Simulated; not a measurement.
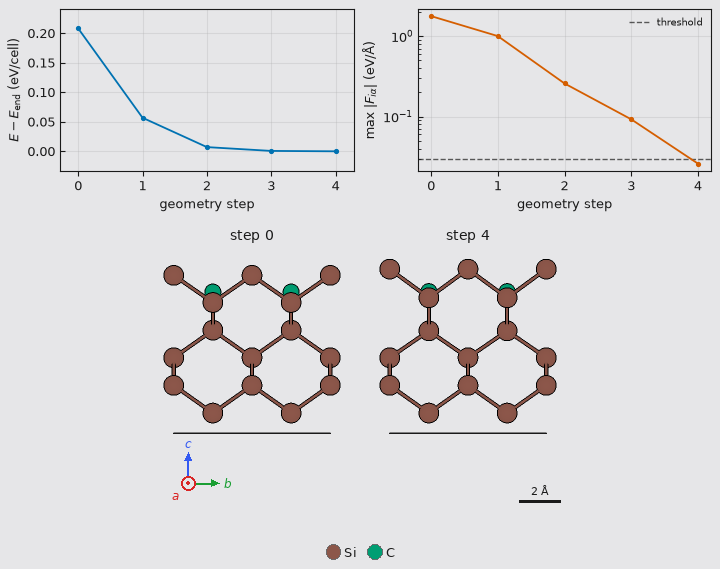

First and last geometry of a constrained relaxation of a slab of composition Si₆C (cut from the Fd-3m phase), with the history of the run. The picture is a ball-and-stick view of the 2 × 2 repeat of the cell, outlined in the plane, without the vacuum, seen along the a axis.

Case: C put at a hollow Si-Si site. The slab is the (1 0 0) face of Si with C on it. 3 atoms are held fixed.

These are results of DFT PBEsol, scalar-relativistic, plane waves, PAW, not measurements. (plane-wave cutoff 420 eV; k-point mesh 8 × 8 × 1; occupations gaussian; smearing width 0.05 eV; collinear spin; dipole correction; atoms relaxed in a fixed cell; force threshold 0.03 eV/Å; at most 70 steps)

Did the run converge, and what did it change?

It converged. The largest move is that of a Si atom, 0.31 Å along the normal (+c). By element the largest moves are Si 0.31 Å, C 0.02 Å. The lattice vectors keep their values. Among the contacts that change: Si–Si 2.354 → 2.516 Å, C–Si 1.872 → 1.925 Å, C–Si 1.988 → 1.944 Å, Si–Si 2.337 → 2.381 Å. Bond angles that change, for instance: C–Si–C 150.2° → 162.3°, Si–C–Si 150.2° → 162.3°, Si–Si–C 159.6° → 148.6°. Over 4 geometry steps the energy falls by 0.208 eV per cell of the calculation. The largest force component left free by the constraints goes from 1.8 to 0.026 eV/Å. The program noted that the starting moments weren't kept.

Limits of the set-up: the periodic images lie only 3.8 Å apart, so the values are limited by the cell's size.

Timing: the PBEsol relaxation behind this (7 atoms in its input) took 2.3 min of wall time on one thread of AMD EPYC 9R45 (Zen 5), with a peak memory of 0.8 GiB. Command: `dft run input.yaml --threads 1 --pin off --max-ram 2560MiB --backend cpu --events-out ev --progress --plain --runs-dir out`. The host was shared, so the time is rough. The program was a development build.
